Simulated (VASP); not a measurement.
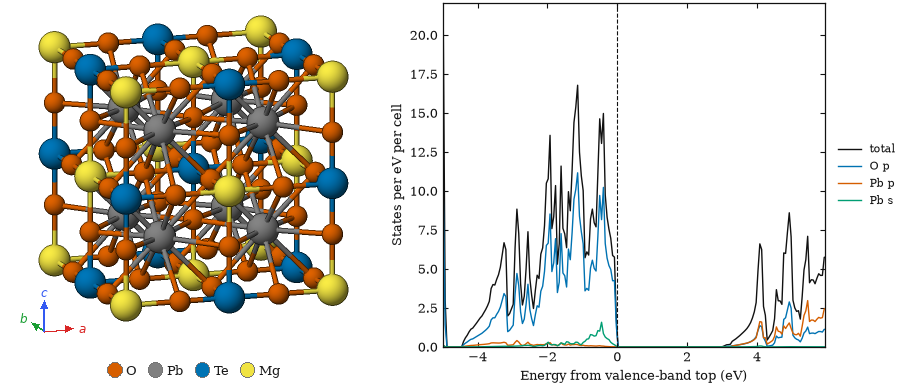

Density of states, beside the structure. Energies are counted from the top of the valence band. The partial curves are projected inside the PAW spheres; the rest of the total lies in parts that aren't drawn and between the spheres.

Structure: MgTePb2O6, space group Fm-3m, 10 atoms in the primitive cell; cubic a = 7.962 Å.

Level of theory: PBE, VASP PAW PBE potentials, release 64 (O, Pb_d, Te, Mg), no spin polarisation, no spin-orbit coupling, 6×6×6 k mesh in the self-consistent step, 520 eV cutoff, Fermi-Dirac smearing of 0.1 eV; code VASP 6.6.1.

Is there a gap at the Fermi level, and how wide?

There is a gap; over the k points computed it is 2.94 eV.

What is the character of the states on either side of the gap?

By projected weight, the top eV of the valence band is O p (88 %); the bottom eV of the conduction band is O p (31 %) and Pb p (30 %).

The density of states was taken on a 9×9×9 mesh with the tetrahedron method. Spin-orbit coupling is left out, which matters for Pb and Te. The cell was derived from a database entry in an earlier step, so it needn't be the measured one.

Cost: the VASP run behind this (10 atoms in its input) took 3.2 min (wall time) on one MPI rank of Intel Xeon Platinum 8375C (Ice Lake). Command: `mpirun -np 1 vasp_std > vasp.out`. The host was shared with other jobs.
